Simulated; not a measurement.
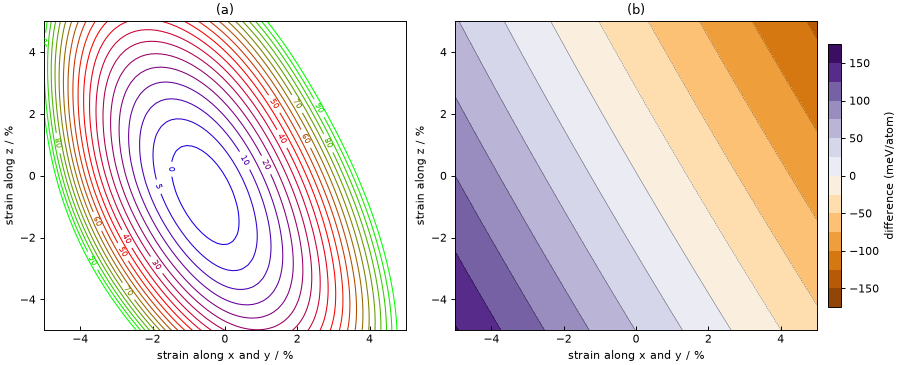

Rh (Fm-3m, No. 225; 1 atom in the cell). The cell is strained homogeneously, by one strain along x and y and another along z, with fractional coordinates fixed (x, y and z along the cube axes). Coordinates scanned: (1) strain along x and y; (2) strain along z. The scan uses a 5 × 5 grid. Energies are in meV/atom, from each map's own lowest point. The reference cell is the one listed in the database, not relaxed at this level. These are results of an electronic-structure code, DFT PBEsol, scalar-relativistic, plane waves, PAW, not measurements. Settings: cutoff 420 eV, k-mesh 22×22×22, gaussian smearing 0.15 eV, no spin polarisation.

Panel (a): unnamed code, DFT PBEsol, scalar-relativistic, plane waves, PAW. Panel (b): the map at DFT PBE, scalar-relativistic, plane waves, PAW less the map of (a), each from its own lowest point.

Q: How does the change of method alter the landscape?

A: The difference runs from −130 meV/atom at strain along x and y = 5.0 %, strain along z = 5.0 % to 152 meV/atom at strain along x and y = −5.0 %, strain along z = −5.0 %. The interpolated minimum moves from −0.60 to 0.72 % in strain along x and y and −0.60 to 0.72 % in strain along z.
